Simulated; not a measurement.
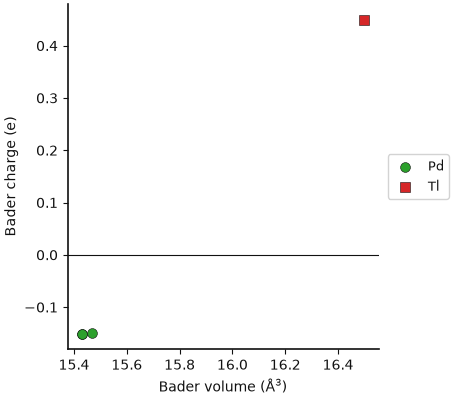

Bader charges of the atoms (positive: electrons lost), against the volumes of their basins.

The input:

```
crystal:
  lattice:
    - [-2.05576966, 2.05576966, 3.71734326]
    - [2.05576966, -2.05576966, 3.71734326]
    - [2.05576966, 2.05576966, -3.71734326]
  atoms:
    - { symbol: Tl, position: [0.0, 0.0, 0.0] }
    - { symbol: Pd, position: [0.75, 0.25, 0.5] }
    - { symbol: Pd, position: [0.25, 0.75, 0.5] }
    - { symbol: Pd, position: [0.5, 0.5, 0.0] }
  symmetry: { tolerance: 0.0003 }
kpoints:
  mp_grid: { grid: [11, 11, 11], shift: [0, 0, 0] }
  band_path:
    path:
      - [0.0, 0.0, 0.0]
      - [0.0, 0.0, 0.5]
      - [0.25, 0.25, 0.25]
      - [0.0, 0.5, 0.0]
      - [0.0, 0.0, 0.0]
      - [0.5, 0.5, -0.5]
      - [0.32645811, 0.67354189, -0.32645811]
      - [-0.32645811, 0.32645811, 0.32645811]
      - [0.0, 0.0, 0.0]
      - [0.0, 0.0, 0.5]
      - [-0.15291623, 0.15291623, 0.5]
    npoints: 6
magnetization:
  spin_polarized: false
scf:
  occupations: { method: fermi_dirac }
  lower_state_search: "off"
  max_iter: 200
hamiltonian:
  pseudopotentials: { kind: paw }
  xc: r2scan
basis:
  ecutwfc: 500
  fft_grid_basis: typed
output:
  forces: true
  stress: true
  eigenvalues: true
  bader: true
  populations: true
  elf: true
  write_potential: true
  volumetric_format: npy
  dos:
    e_range: [-12, 8]
    de: 0.05
    projected: { site_lists: { Pd: [Pd], Tl: [Tl] } }
checkpoint:
  read: saved_state
```

**What are the charges by element?**

The Bader charges are Tl +0.45 e and Pd −0.15 e. Electrons move from Tl to Pd, 0.4 e a cell.

**Which atoms take the most room?**

Tl has the largest basins, 16.5 Å³ on average, and Pd the smallest, 15.4 Å³.

The cell is at 9 GPa in this functional. Spin-orbit coupling is left out, which matters for Tl.

The run behind this (4 atoms in its input) took 59 s (wall time) on one thread (processor not recorded). The program was a development build.
